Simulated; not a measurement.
## Energy of ZnSe along a strain of the cell

System: ZnSe (F222, 2 atoms in the cell).
Method: DFT PBE, scalar-relativistic, plane waves, PAW, no spin polarisation.

The 6 runs differ only in the geometry, by a strain of the cell at fixed fractional positions. Against run 4, the strain is εxx = −0.97 η and εyy = η. The structure derives from an entry of the Crystallography Open Database.

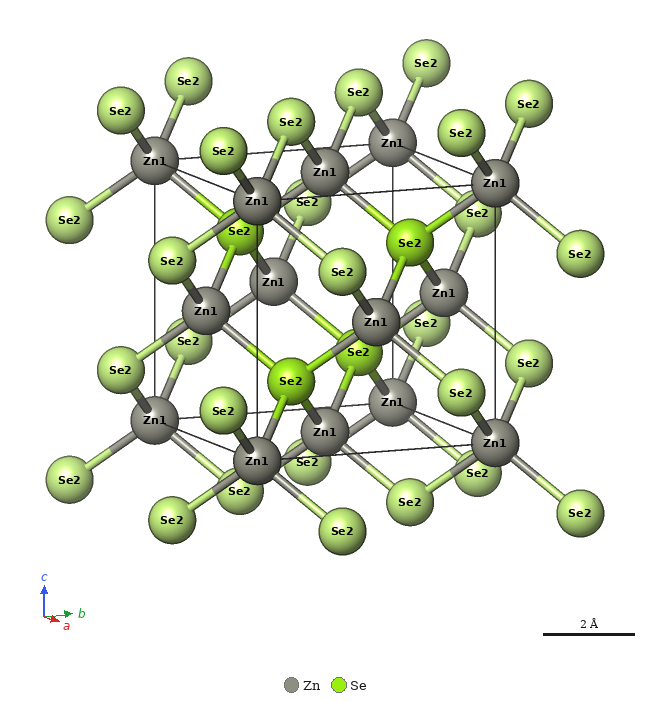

Figure 1. The structure of run 4 (ball-and-stick view of the cell 4 times as large as that of the calculation, set on its symmetry axes, seen slightly off an axis; neighbours outside the cell are drawn fainter; atoms are numbered from 1 in the order of the input). An atom can appear more than once, as a periodic image.

### Input of run 4
```yaml
crystal:
  lattice:
    - [0.0, 2.8229313393, 2.8659201414]
    - [2.9089089435, 0.0, 2.8659201414]
    - [2.9089089435, 2.8229313393, 0.0]
  atoms:
    - { symbol: Zn, position: [0.0, 0.0, 0.0] }
    - { symbol: Se, position: [0.75, 0.75, 0.75] }
basis:
  ecutwfc: 420
kpoints:
  mp_grid: { grid: [8, 8, 8] }
hamiltonian:
  xc: pbe
scf:
  occupations: { method: gaussian, width: 0.05 }
output:
  forces: true
  stress: true
  eigenvalues: true
```

Command:
```bash
dft run input.yaml --threads 1 --pin off --max-ram 2560MiB --backend cpu --events-out ev --progress --plain --runs-dir out
```

Lattice vectors (Å) and fractional positions of run 4:
```
   0.000000    2.822931    2.865920
   2.908909    0.000000    2.865920
   2.908909    2.822931    0.000000
Zn  0.000000  0.000000  0.000000
Se  0.750000  0.750000  0.750000
```

Run 3 differs from it as follows:
```diff
-    - [0.0, 2.8229313393, 2.8659201414]
-    - [2.9089089435, 0.0, 2.8659201414]
-    - [2.9089089435, 2.8229313393, 0.0]
+    - [0.0, 2.8014369382, 2.8659201414]
+    - [2.9304033446, 0.0, 2.8659201414]
+    - [2.9304033446, 2.8014369382, 0.0]
```

### Results, with one run withheld

```tsv
run	strain parameter η (%)	free energy per atom, from the lowest run given (meV)	pressure (GPa)	gap on the mesh (eV)
1	−3.0457	10.02	0.04	0.99
2	−2.2843	6.87	0.04	1.02
3	−0.7614	?	?	?
4	0.0000	0.86	0.03	1.10
5	0.7614	0.00	0.03	1.13
6	4.5685	4.29	0.03	1.05
```

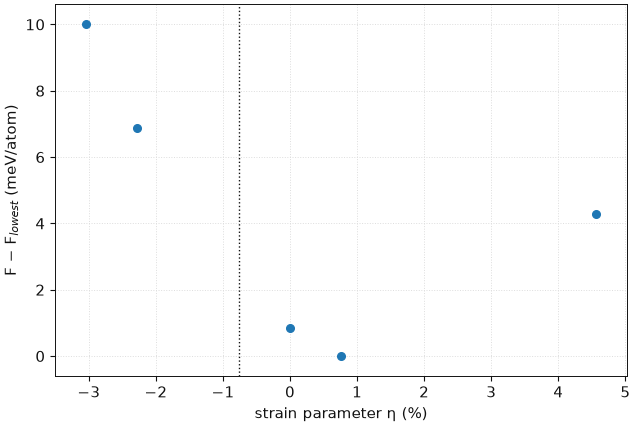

Figure 2. Free energy per atom of the runs given; the dotted line marks run 3.

Fit the runs given and predict run 3.

A cubic polynomial in the coordinate, fitted to the 5 runs given, misses them by under 0.01 meV per atom. With x = η − 0.0000, it reads F = 0.8592 − 1.5036 x + 0.49371 x² − 4.6676e-05 x³ (meV per atom). At run 3 it gives 2.29 meV per atom, and the run itself gives 2.29. The fit has its minimum at η = 1.5231 %. The gap on the mesh lies between 0.99 eV (run 1) and 1.13 eV (run 5); run 3 has 1.07 eV. These are gaps of this functional on this mesh, which can miss the band edges; they aren't the measured gap.

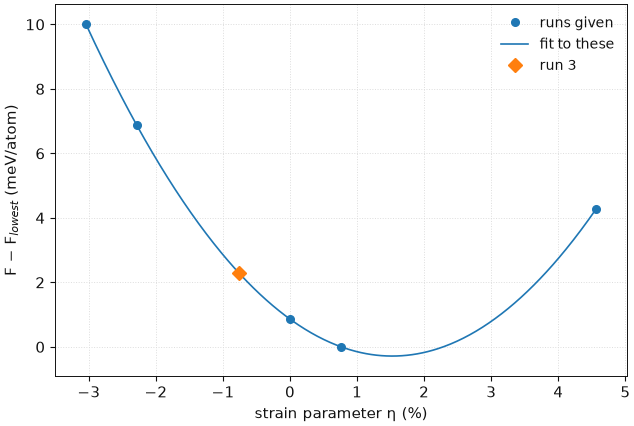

Figure 3. The fit and the withheld run.

### Output, shortened to warnings, some set-up lines, iterations and results (run 3)
```
Basis set: ecut = 420 eV, 925 PW (Γ), exchange–correlation on 54×60×60 points (8 copies of the dense FFT grid, shifted against one another)
Symmetry: 4 space group operations
k-points: 95 of 512 (time reversal used)
Initial density: superposition of atomic densities (neutral atoms: chi_scale 0, normalization atom), corrected by the library's trained network
[...]
SCF iter   1: F=—  HF=-8789.531443 eV  |F-HF|=—  |Δ(HF+E_count)|=         —  Δρ=7.93e-4  dr2=4.96e-4  ethr=1.77e-3  ⟨swp⟩=5.8  Hψ=8694  notcnv=0
SCF iter   2: F=—  HF=-8789.531180 eV  |F-HF|=—  |Δ(HF+E_count)|=   2.63e-4  Δρ=4.36e-4  dr2=4.61e-5  ethr=1.77e-6  ⟨swp⟩=2.1  Hψ=3019  notcnv=0
SCF iter   3: F=—  HF=-8789.531199 eV  |F-HF|=—  |Δ(HF+E_count)|=   1.90e-5  Δρ=1.89e-4  dr2=1.16e-5  ethr=1.65e-7  ⟨swp⟩=2.0  Hψ=2470  notcnv=0
SCF iter   4: F=—  HF=-8789.531202 eV  |F-HF|=—  |Δ(HF+E_count)|=   2.65e-6  Δρ=7.80e-5  dr2=1.26e-6  ethr=4.13e-8  ⟨swp⟩=2.0  Hψ=2470  notcnv=0
SCF iter   5: F=-8789.531207 eV  HF=-8789.531207 eV  |F-HF|=7.43e-8  |Δ(HF+E_count)|=   5.02e-6  Δρ=8.54e-6  dr2=2.65e-8  ethr=4.51e-9  ⟨swp⟩=2.0  Hψ=2565  notcnv=0
SCF iter   6: F=-8789.531207 eV  HF=-8789.531207 eV  |F-HF|=2.85e-9  |Δ(HF+E_count)|=   9.03e-8  Δρ=2.80e-6  dr2=2.42e-9  ethr=9.47e-11  ⟨swp⟩=2.8  Hψ=6266  notcnv=0
SCF 1 converged in 6 iterations: F = -8789.531207 eV  dr2 = 2.42e-9
SCF converged after 6 iterations
Free energy (F): -8789.531207 eV
Harris-Foulkes:  -8789.531207 eV  (|F-HF|=2.85e-9)
Internal energy: -8789.531207 eV  (E = F + TS)
E sigma→0 (E₀):  -8789.531207 eV
Fermi energy:    6.942374 eV
--- Per-component energies (eV) ---
  E_band       = -391.418909
  E_kinetic    = 249.346174
  E_local      = -4439.629376  (includes V_loc(G=0)·N_el)
  E_nonlocal   = 18.694858
  E_hartree    = 2054.364029
  E_xc         = -241.031363
  E_vxc        = -149.658070  (∫ρ·V_xc dr)
  E_paw        = -3739.772286  (= ΣΔE_a)
  E_vpaw       = -178.897338  (= ΣTr[D̂ρ^β])
  E_aug_tail   = -0.000933  (compensation charges beyond the density's cutoff)
  E_ewald      = -2691.502309
  E_smearing   = -0.000000  (= −TS)
  E_closure    = 0.000000  (closes the sum)
  Σ components = -8789.531207   (vs F -8789.531207, Δ=0.00e0)
--- Forces (eV/Å), atoms counted from 1 ---
  atom   1  Zn    -0.00000000     0.00000000    -0.00000000
  atom   2  Se     0.00000000    -0.00000000     0.00000000
  max |Σ_I F_I| component: 1.67e-16 eV/Å
--- Stress (GPa, compression-positive) ---
       -0.776393       0.000000      -0.000000
        0.000000       0.782428      -0.000000
       -0.000000      -0.000000       0.090933
  P = ⅓ Tr σ = 0.0323 GPa (0.323 kbar)
```

Timing: 6 timed runs behind this (PBE single point; inputs of 2 atoms) needed 1.9 to 2.1 s of wall time each (median 2 s), on one thread of AMD EPYC 9R45 (Zen 5). The hosts were shared, so the times are rough. The program was a development build.
